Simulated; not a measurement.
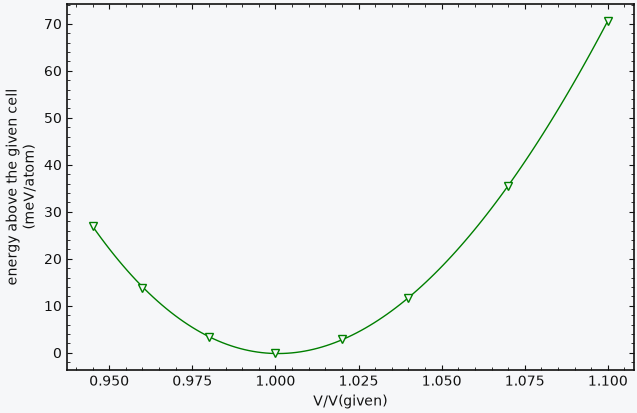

The picture above shows the energy above the given cell against V/V(given).

Method: plane-wave density functional theory, PAW datasets, Gaussian smearing 0.05 eV: equation of state, the given cell scaled in volume with shape and atoms relaxed at each volume (as far as symmetry leaves them free); third-order Birch-Murnaghan fit. Level: PBE, no spin polarisation.

### For which of these solids was it computed?
A. ScGa₃, Pm-3m (No. 221), 17.5 Å³/atom
B. BeTe, F-43m (No. 216), 22.7 Å³/atom
C. Zr₂Ir, I4/mcm (No. 140), 20.4 Å³/atom

C, Zr₂Ir: energy above the given cell from 0.00 meV/atom to 70.69 meV/atom, V0 20.42 Å³/atom, B0 127 GPa. The others give: BeTe, energy above the given cell from 0.00 meV/atom to 6.64 meV/atom, V0 22.71 Å³/atom, B0 56.4 GPa; ScGa₃, energy above the given cell from 0.00 meV/atom to 34.84 meV/atom, V0 17.53 Å³/atom, B0 75.6 GPa.

Run times: 21 of the runs behind this (inputs of 2 to 6 atoms) needed 0.81 to 38 s of wall time each (median 3 s), on 2 to 4 threads of Arm Neoverse V1 or Arm Neoverse V2. The hosts were shared, so the times are rough. The program was a development build.
